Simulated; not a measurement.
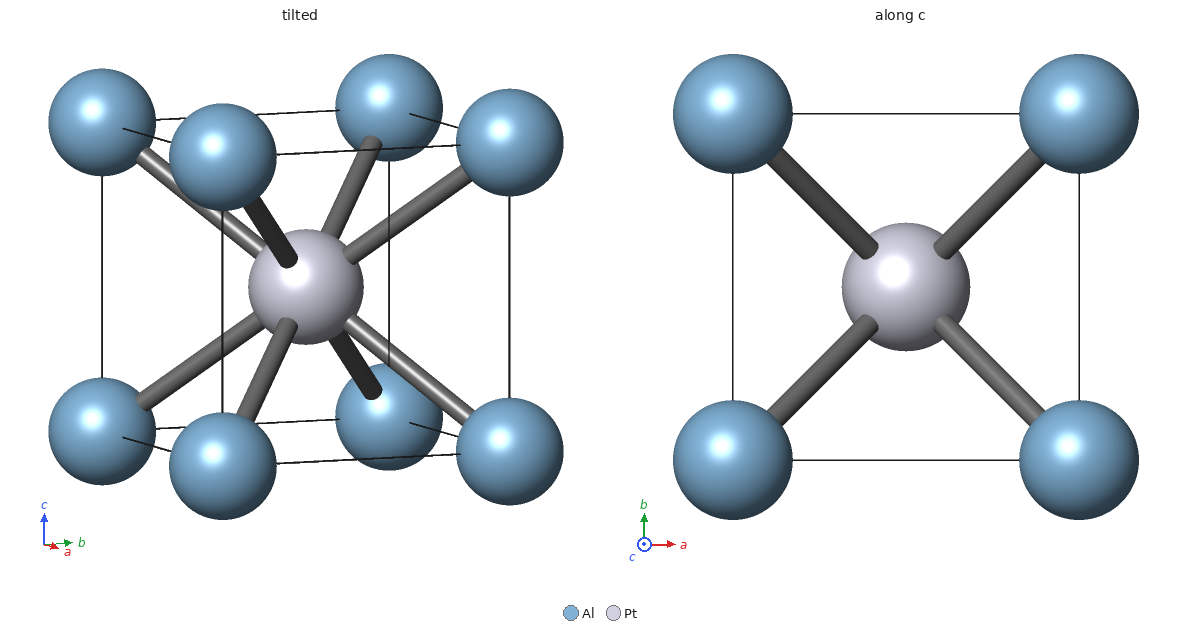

The image is a ball-and-stick drawing of a crystal, viewed slightly off an axis and along the c axis. Thin lines show the conventional unit cell, with boundary atoms drawn in all their periodic places.

AlPt, caesium chloride (CsCl, B2) type, space group Pm-3m (No. 221), a = 3.090 Å, b = 3.090 Å, c = 3.090 Å, α = 90.00°, β = 90.00°, γ = 90.00°. Source of the structure: a structure listed in the Materials Project. Earlier steps of the study may have refined or changed the cell and positions. A calculation with the program used it as input.

This one geometry was computed with an electronic-structure code (DFT, plane waves, PAW) at four levels of theory: r2SCAN, PBEsol, PBE and PBE with spin-orbit coupling.

Q: Which level gives the highest pressure at this volume, and what does that say about its equilibrium volume?

A: Highest: PBE (0.0 GPa) and PBE with spin-orbit coupling (-0.3 GPa), which points to the largest equilibrium volume. Lowest, with the smallest volume: PBEsol (-5.5 GPa). Levels within 0.5 GPa of each other can't be told apart.

Q: How does the band gap change with the level of theory?

A: All levels give a metal.

Q: Collect the results in a table.

A:
| level | cutoff (eV) | k-mesh of the run's cell | gap (eV) | pressure (GPa) |
| --- | --- | --- | --- | --- |
| r2SCAN | 500 | 14×14×14 | metal | -4.5 |
| PBEsol | 420 | 14×14×14 | metal | -5.5 |
| PBE | 420 | 14×14×14 | metal | 0.0 |
| PBE with spin-orbit coupling | 420 | 14×14×14 | metal | -0.3 |

Gaps are taken on the k-mesh, the band path or extra points of each run.

Wall-clock times with 2 atoms in the input: PBE single point with spin-orbit coupling, 16 s; PBE single point, 19 s; PBEsol single point, 19 s; r2SCAN single point, 24 s. They ran on one thread of Intel Xeon at 2.6 GHz (Ice Lake). Launch command: `dft run input.yaml --threads 1 --pin off --max-ram 2560MiB --backend cpu --events-out ev --progress --plain --runs-dir out`. This isn't a like-for-like benchmark. The hosts were shared, and the program was a development build.
